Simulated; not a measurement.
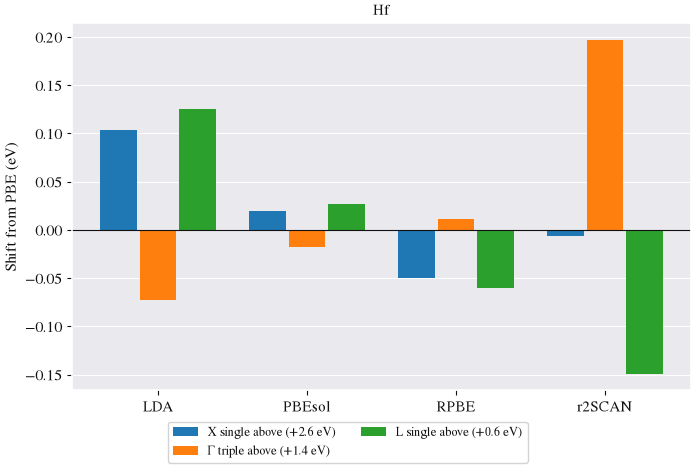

Levels near the Fermi level of fcc Hf, space group Fm-3m, 1 atom in the primitive cell (cubic a = 4.440 Å), a metal, by five methods on one cell, as shifts from PBE. Each level is counted from the Fermi level of its run and named by k point, degeneracy (spin aside) and side; the legend gives its PBE energy.

Which method departs most from PBE, and how?

r2SCAN: it moves X single above by −0.01 eV, Γ triple above by +0.20 eV and L single above by −0.15 eV.

```csv
method,X single above (eV),Γ triple above (eV),L single above (eV)
LDA,2.73,1.32,0.76
PBE,2.63,1.39,0.64
PBEsol,2.65,1.38,0.66
RPBE,2.58,1.41,0.57
r2SCAN,2.62,1.59,0.49
```

Settings. LDA: all-electron LAPW, 10×10×10 k mesh, Fermi-Dirac smearing of 0.05 eV. PBE: all-electron LAPW, 10×10×10 k mesh, Fermi-Dirac smearing of 0.05 eV. PBEsol: all-electron LAPW, 10×10×10 k mesh, Fermi-Dirac smearing of 0.05 eV. RPBE: all-electron LAPW, 10×10×10 k mesh, Gaussian smearing of 0.05 eV. r2SCAN: all-electron LAPW, 10×10×10 k mesh, Fermi-Dirac smearing of 0.05 eV. No run carries moments or holds spin-orbit coupling.

Spin-orbit coupling is left out, which matters for Hf. This isn't the form of Hf at room conditions, which is hcp. The Fermi levels are those of this mesh and smearing.

Wall time of the runs: RPBE single point, 5 s; PBE single point, 6.2 s; PBEsol band structure, 7.3 s; LDA band structure, 7.6 s; r2SCAN single point, 8.1 s. They ran on one thread of various AMD EPYC, Arm Neoverse and Intel Xeon processors. The times give a sense of scale, and aren't a controlled comparison. The hosts were shared, and the program was a development build.
